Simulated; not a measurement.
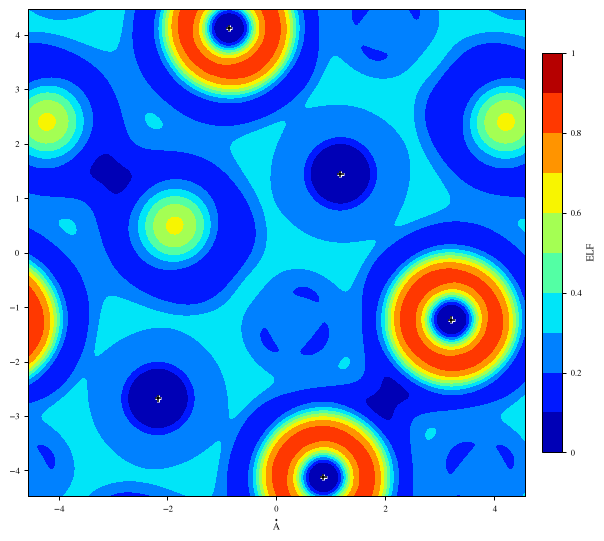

The ELF on a plane through atoms (crosses mark nuclei in the plane).

Theory: DFT PBEsol, scalar-relativistic, plane waves, PAW.

Candidates:
A. Zn, a = 2.60 Å, b = 2.60 Å, c = 4.84 Å, α = 90.00°, β = 90.00°, γ = 120.00°. Space group P6₃/mmc.
B. La₂InNi₂, a = 7.52 Å, b = 7.52 Å, c = 3.82 Å, α = 90.00°, β = 90.00°, γ = 90.00°. Space group P4/mbm; a cell that goes back to a database of computed crystals (as listed there, or changed since), not necessarily the ambient phase; computed without spin polarisation.
C. SiO₂ (slab), a = 5.03 Å, b = 7.01 Å, c = 26.54 Å, α = 90.00°, β = 90.00°, γ = 90.00°. 

**Which candidate gave the map?**

Candidate B: La₂InNi₂ on the (111) plane of the conventional cell, which holds La and In. La–In (3.37 Å): the ELF is about 0.15 at the midpoint: no shared electron pair shows on this line.

Time and hardware: 3 timed runs behind this (inputs of 2 to 30 atoms) took 44 s to 25 min of wall time each, on 1 to 4 threads of AMD EPYC (Zen 3) or Intel Xeon Platinum 8259CL (Skylake/Cascade Lake). The hosts were shared, and the program was a development build.
